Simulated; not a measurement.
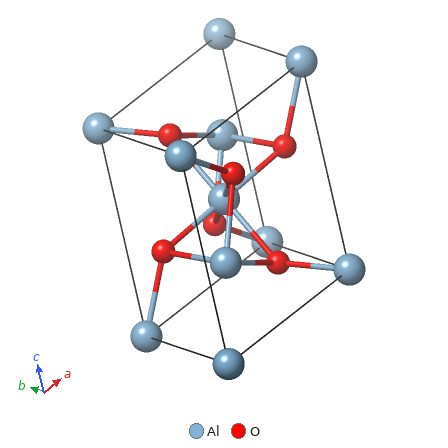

System: Al₂O₃, space group R-3 (No. 148). The picture shows the cell.

Input file:
```
crystal:
  lattice:
    - [2.4008570758, 1.386135479, 4.4681866743]
    - [-2.4008570758, 1.386135479, 4.4681866743]
    - [0.0, -2.772270958, 4.4681866743]
  atoms:
    - { symbol: Al, position: [0.0, 0.0, 0.0] }
    - { symbol: Al, position: [0.5, 0.5, 0.5] }
    - { symbol: Al, position: [0.6932528227, 0.6932528227, 0.6932528227] }
    - { symbol: Al, position: [0.3067471773, 0.3067471773, 0.3067471773] }
    - { symbol: O, position: [0.396256338, 0.1076872238, 0.7205942986] }
    - { symbol: O, position: [0.8923127762, 0.2794057014, 0.603743662] }
    - { symbol: O, position: [0.2794057014, 0.603743662, 0.8923127762] }
    - { symbol: O, position: [0.7205942986, 0.396256338, 0.1076872238] }
    - { symbol: O, position: [0.1076872238, 0.7205942986, 0.396256338] }
    - { symbol: O, position: [0.603743662, 0.8923127762, 0.2794057014] }
kpoints:
  mp_grid: { grid: [6, 6, 6] }
hamiltonian:
  xc: r2scan
scf:
  occupations: { method: fixed }
dielectric: {}
```

Run as:
```bash
dft run input.yaml --threads 4 --pin off --max-ram 6451MiB --backend cpu --events-out ev --progress --plain --runs-dir out
```

Calculation: Born effective charges by linear response at the zone centre, in units of the proton charge, Cartesian axes of the given cell; DFT, r2SCAN, plane waves, PAW. Level: r2SCAN, no spin polarisation.

- periodic directions: 3
- potentials: PAW
- wave cutoff: 500 eV
- k mesh: 6×6×6

Predict the mean Born effective charge of each atom. The cases: Al 1; Al 2; Al 3; Al 4; O 1; O 2; O 3; O 4; O 5; O 6.

The largest in size is that of Al 2, 3.08 e, and the charges add up to 0.00 e. Al 2 is the most anisotropic: its diagonal components run from 2.79 to 3.65 e. The Born charge xx, in e, is 3.153 for Al 1, 2.793 for Al 2, 2.969 for Al 3, 2.969 for Al 4, −1.939 for O 1, −2.107 for O 2, −1.896 for O 3, −1.896 for O 4, −2.107 for O 5 and −1.939 for O 6. The Born charge zz, in e, is 2.350 for Al 1, 3.650 for Al 2, 2.415 for Al 3, 2.415 for Al 4, −1.805 for O 1, −1.805 for O 2, −1.805 for O 3, −1.805 for O 4, −1.805 for O 5 and −1.805 for O 6.

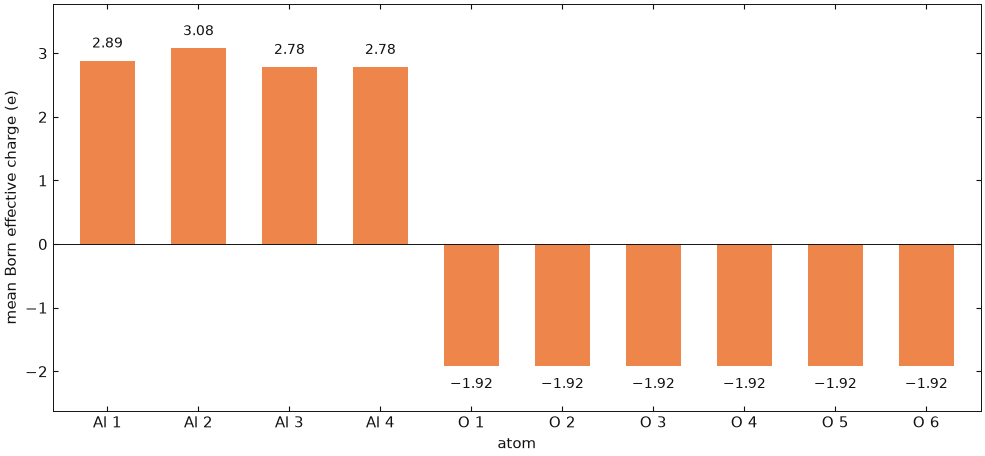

Cost: the run behind this (10 atoms in its input) took 1.8 min (wall time) on 4 threads of Arm Neoverse V2, with a peak memory of 2.3 GiB. The host was shared, so the time is rough. The program was a development build.
